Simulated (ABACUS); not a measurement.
# BAsO$_{4}$: 7 runs along one coordinate

System: BAsO$_{4}$ (I-4, 6 atoms in the cell).
Method: Kohn-Sham DFT of a periodic cell, PBE, PseudoDojo NC SR 0.4.1 PBE standard, no spin polarisation (ABACUS 3.10.1).

The 7 runs differ only in the geometry, by an even scaling of the cell at fixed fractional positions. The structure derives from an entry of the Crystallography Open Database.

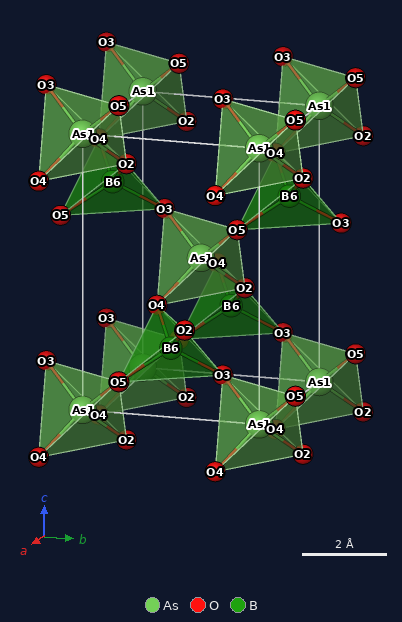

Figure 1. The structure of run 4 (polyhedral view of the cell 2 times as large as that of the calculation, set on its symmetry axes, seen slightly off an axis; polyhedra are completed across the faces of the cell; atoms are numbered from 1 in the order of the input).

### Input file of run 4
```
INPUT_PARAMETERS
suffix              BAsO4
calculation         scf
basis_type          pw
pseudo_dir          ./
symmetry            1
dft_functional      pbe
ecutwfc             84
pseudo_rcut         10
nspin               1
nbands              26
ks_solver           dav
smearing_method     fd
smearing_sigma      0.00367493
scf_thr             1e-08
scf_nmax            100
mixing_type         broyden
mixing_beta         0.7
cal_force           1
cal_stress          1
kpar                4
```

### File STRU of run 4
```
ATOMIC_SPECIES
As 74.9216 As.upf
O 15.9990 O.upf
B 10.8100 B.upf

LATTICE_CONSTANT
1.8897261246

LATTICE_VECTORS
-2.2290000000 2.2290000000 3.3980000000
2.2290000000 -2.2290000000 3.3980000000
2.2290000000 2.2290000000 -3.3980000000

ATOMIC_POSITIONS
Direct

As
0.0
1
0.0000000000 0.0000000000 0.0000000000 1 1 1

O
0.0
4
0.0200000000 0.6000000000 0.9000000000 1 1 1
0.8800000000 0.9800000000 0.5800000000 1 1 1
0.7000000000 0.1200000000 0.1000000000 1 1 1
0.4000000000 0.3000000000 0.4200000000 1 1 1

B
0.0
1
0.7500000000 0.2500000000 0.5000000000 1 1 1
```

### File KPT of run 4
```
K_POINTS
0
Gamma
8 8 8 0 0 0
```

Command:
```bash
OMP_NUM_THREADS=1 mpirun -np 4 abacus > log
```

Run 3 differs from it as follows:
```diff
--2.2290000000 2.2290000000 3.3980000000
-2.2290000000 -2.2290000000 3.3980000000
-2.2290000000 2.2290000000 -3.3980000000
+-2.2140398177 2.2140398177 3.3751939437
+2.2140398177 -2.2140398177 3.3751939437
+2.2140398177 2.2140398177 -3.3751939437
```

### Results, with one run withheld

```tsv
run	volume per atom (Å³)	free energy per atom, from the lowest run given (meV)	pressure (GPa)	gap on the mesh (eV)
1	10.580	84.92	23.91	5.83
2	10.805	55.08	18.55	5.62
3	11.030	?	?	?
4	11.255	16.13	9.38	5.21
5	11.480	5.69	5.45	5.02
6	11.705	0.49	1.92	4.83
7	11.930	0.00	−1.27	4.65
```

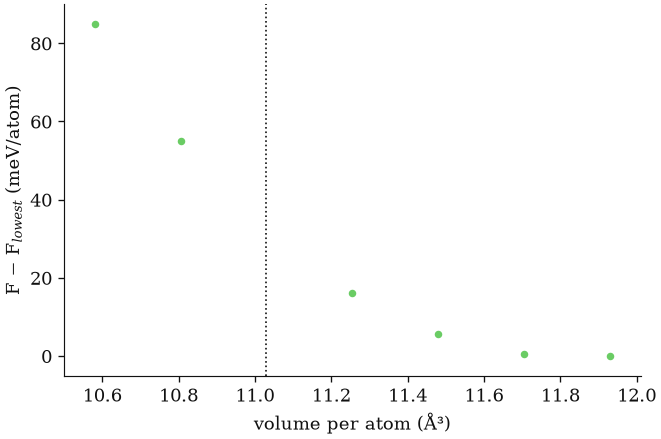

Figure 2. Free energy per atom of the runs given; the dotted line marks run 3.

Estimate the energy of run 3 from the others.

A cubic polynomial in V^(−2/3) (the Birch–Murnaghan form), fitted to the 6 runs given, misses them by at most 0.01 meV per atom. With x = V^(−2/3) − 0.19887 Å⁻², it reads F = 14.936 + 4805.6 x + 3.8026e+05 x² + 3.7156e+05 x³ (meV per atom). At run 3 it gives 32.38 meV per atom, and the run itself gives 32.38. The slope of the fit gives a pressure −dF/dV of 13.79 GPa there, and the run prints 13.73 GPa. The two needn't agree exactly: the fit is approximate, and the printed stress carries an error of its own. The fit has its minimum at 11.841 Å³ per atom, where V d²F/dV² gives 166 GPa. Cell shape and fractional positions are held, so this is the stiffness under even scaling; the relaxed bulk modulus wasn't computed. The gap on the mesh goes, without turning, from 5.83 eV in run 1 to 4.65 eV in run 7; run 3 has 5.41 eV. These are gaps of this functional on this mesh, which can miss the band edges; they aren't the measured gap.

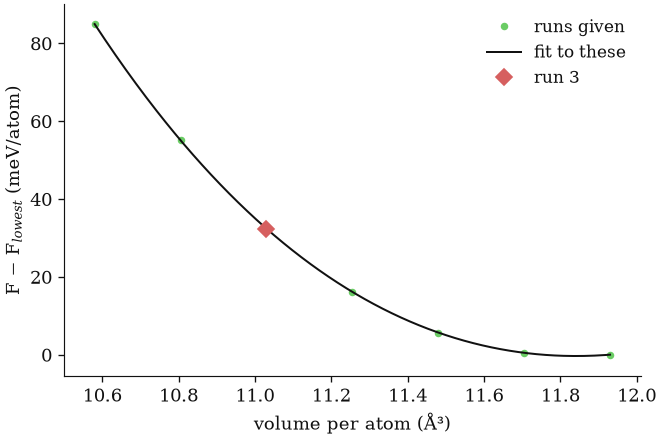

Figure 3. The fit and the withheld run.

### Some lines of the output (run 3)
```
[...]
 E_Fermi        0.3368726389         4.5833873898
 E_Fermi        0.5410465245         7.3613156168
 E_Fermi        0.5470789185         7.4433905471
 E_Fermi        0.5547511758         7.5477769626
 E_Fermi        0.5543487259         7.5423013514
 E_Fermi        0.5544631936         7.5438587646
 E_Fermi        0.5545272607         7.5447304420
 E_Fermi        0.5545843850         7.5455076580
 E_KS(sigma->0) -350.3806286420      -4767.1730183530
 E_Fermi        0.5545816246         7.5454701013
 final etot is -4767.1730184 eV
 EFERMI = 7.5454701013 eV
 TOTAL-PRESSURE: 137.265372 KBAR
 !FINAL_ETOT_IS -4767.1730183529862188 eV
```

Time and hardware: 7 timed runs behind this (PBE equation of state; inputs of 6 atoms) took 38 to 43 s of wall time each (median 39 s), on 4 MPI ranks of AMD EPYC 9R45 (Zen 5). The hosts were shared with other jobs.
